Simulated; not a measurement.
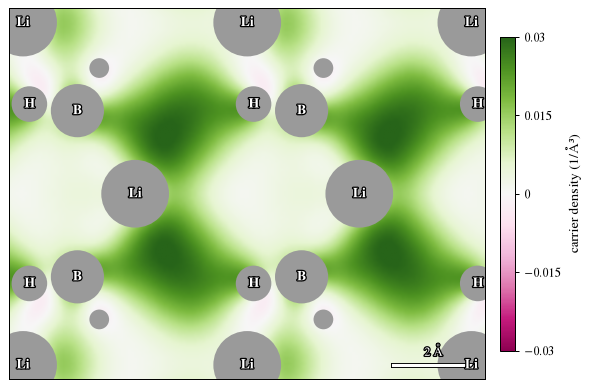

Figure 1: LiBH$_{4}$. Where the extra electron sits when 0.5 electron is added to the 12-atom cell of the calculation (uniform compensating background, atoms fixed); the change of density for each carrier, counted positive where the carrier is: a map on the (11̄0) plane of the conventional cell, with grey discs over the atomic cores. Cores are masked to 0.8 Å (Li), 0.7 Å (B) and 0.4 Å (H).

Space group Ama2. The cell comes from a database of computed structures, not from a measurement.

Computed with DFT PBE, scalar-relativistic, plane waves, PAW.

Core electrons are frozen (PAW), so the fields are smoothed inside the atomic spheres.

```
Li B H
1.0
     6.39517    0.00000    0.00000
     0.00000    5.63169    0.00000
     0.00000    0.00000    5.57899
Li B H
4 4 16
Direct
  0.50000 0.00000 0.00548
  0.50000 0.50000 0.50548
  0.00000 0.00000 0.00548
  0.00000 0.50000 0.50548
  0.75000 0.26674 0.24801
  0.75000 0.76674 0.74801
  0.25000 0.73326 0.24801
  0.25000 0.23326 0.74801
  0.59484 0.18205 0.34528
  0.59484 0.68205 0.84528
  0.40516 0.81795 0.34528
  0.40516 0.31795 0.84528
  0.90516 0.18205 0.34528
  0.90516 0.68205 0.84528
  0.09484 0.81795 0.34528
  0.09484 0.31795 0.84528
  0.75000 0.48283 0.25608
  0.75000 0.98283 0.75608
  0.25000 0.51717 0.25608
  0.25000 0.01717 0.75608
  0.75000 0.22273 0.03368
  0.75000 0.72273 0.53368
  0.25000 0.77727 0.03368
  0.25000 0.27727 0.53368
```

**Where does the doped charge go?**

Summed over atomic cells sized by the Bader volumes, the added electron divides as H about 90 %, Li about 10 % and B little; these cells fill 10 % (Li), 10 % (B) and 85 % (H) of the volume.
- Over the whole cell, outside the cores, it is densest 1.8 Å from a lithium nucleus and 2.1 Å from a hydrogen one.
- The counter-flow of charge adds up to under 0.1 e for each carrier.
- These are shares of the net change, screening included; the states that take the carrier can be more concentrated.

Run times: 54 s (electron) and 55 s (base cell), on 4 threads of Arm Neoverse N1, on a shared host.
